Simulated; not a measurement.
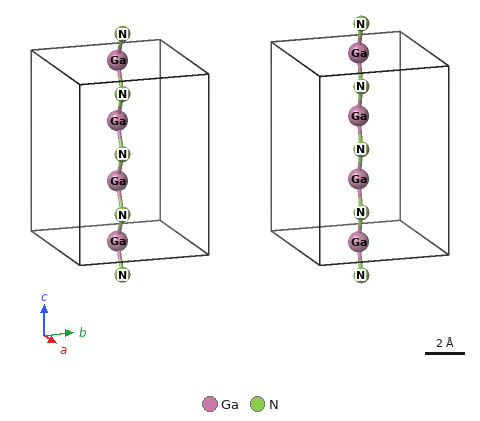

Two geometries of a wire of composition GaN, drawn at one scale. One is the start of a relaxation, the other its converged end. A ball-and-stick model of the 3 repeat of the cell, with the vacuum cut short, seen slightly off an axis.

Level of theory: DFT PBE, scalar-relativistic, plane waves, PAW. (plane-wave cutoff 420 eV; k-point mesh 1 × 1 × 20; occupations gaussian; smearing width 0.05 eV; collinear spin; cell relaxed at fixed a, b, alpha, beta, gamma; force threshold 0.01 eV/Å; at most 45 steps)

> Which one is relaxed?

The right one is the relaxed one. Case: zigzag chain of atoms. The energy falls by 0.248 eV per cell of the calculation in 5 accepted moves (6 points after the start). Largest force component: 1.5 eV/Å at the start, 0.00092 eV/Å at the end. The SCF was repeated once at an unchanged geometry on a basis and grid sized afresh for the cell, which shifted the energy by 3.4 meV per cell of the calculation at most. The largest moves relative to the structure's centre, 0.17 Å, are those of Ga and N atoms. Largest moves by element: Ga 0.17 Å, N 0.17 Å. Along the periodic axis the drawn cell goes c 9.572 → 10.004 Å (+4.5 %). Near-neighbour distances that change, for instance: Ga–N 1.784 → 1.729 Å. Among the angles between lasting bonds that change: N–Ga–N 126.9° → 149.3°, Ga–N–Ga 126.9° → 149.3°. The program noted that the starting moments weren't kept. Cost: 3.8 min on 2 threads of Intel(R) Xeon(R) Processor @ 2.50GHz (Skylake/Cascade Lake) (shared host), peak memory 0.55 GiB.
